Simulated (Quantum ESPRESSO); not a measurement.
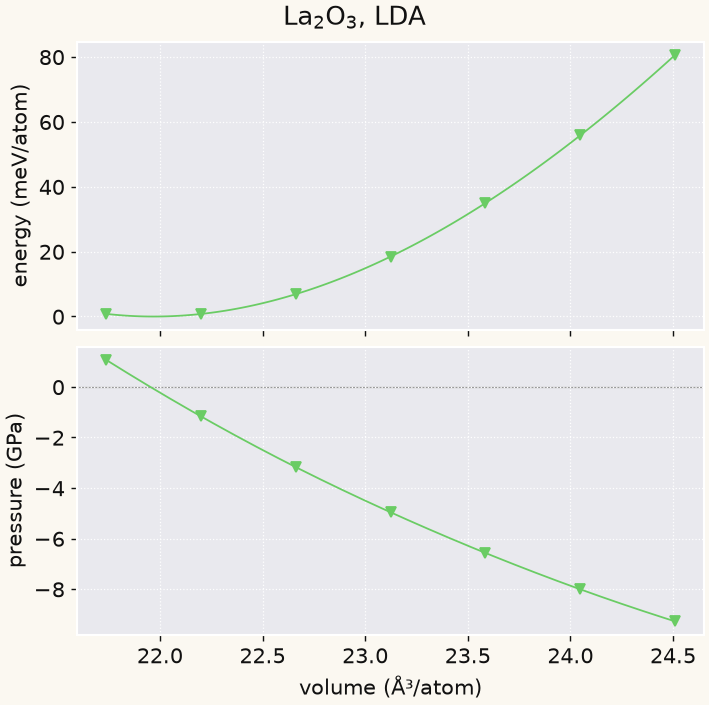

The plot gives the computed energy and pressure against volume for La₂O₃, space group P321 (No. 150).

The given structure:
```yaml
crystal:
  lattice:
    - [6.37027, 0.00000, 0.00000]
    - [-3.18514, 5.51682, 0.00000]
    - [0.00000, 0.00000, 3.28989]
  atoms:
    - { symbol: La, position: [0.66667, 0.33333, 0.49810] }
    - { symbol: La, position: [0.33333, 0.66667, 0.50190] }
    - { symbol: O, position: [0.50461, 0.00000, 0.00000] }
    - { symbol: O, position: [0.00000, 0.50461, 0.00000] }
    - { symbol: O, position: [0.49539, 0.49539, 0.00000] }
```

How it was computed, with Quantum ESPRESSO 7.5: plane-wave DFT, no spin polarisation; energies at scaled volumes of the given cell, shape and fractions fixed, counted from the fit's minimum, third-order Birch-Murnaghan fit. Level: LDA.

k mesh 5×5×8; occupations Fermi–Dirac; smearing width 0.05 eV; potentials GBRV 1.5 LDA; wave cutoff 612.3 eV; density cutoff 4898 eV.

How stiff is the solid, and where is its volume at rest?

Answer. A third-order Birch–Murnaghan fit gives V0 = 21.97 Å³/atom, B0 = 107 GPa and B′ = 4.4.

How does the pressure vary with volume?

Answer. It falls from 1.08 GPa at volume 21.74 Å³/atom to −9.28 GPa at 24.51 Å³/atom, and changes sign near 21.96 Å³/atom.

Limits of the calculation: the atomic fractions, and in a volume scan the shape, are frozen while scaling, which makes layered, chain and framework solids too stiff.

The computed values:

| volume (Å³/atom) | energy (meV/atom) | pressure (GPa) |
| --- | --- | --- |
| 21.74 | 0.84 | 1.08 |
| 22.20 | 0.78 | −1.16 |
| 22.66 | 6.88 | −3.17 |
| 23.12 | 18.47 | −4.96 |
| 23.59 | 34.96 | −6.57 |
| 24.05 | 55.85 | −8.01 |
| 24.51 | 80.65 | −9.28 |

The LDA equation of state behind this (5 atoms in its input) took 6.5 min of wall time on 2 MPI ranks of Intel Xeon 6975P-C (Granite Rapids). Launch command: `OMP_NUM_THREADS=1 mpirun -n 2 pw.x -nk 2 -in pw.in > pw.out`. The host was shared with other jobs, which can slow a run.
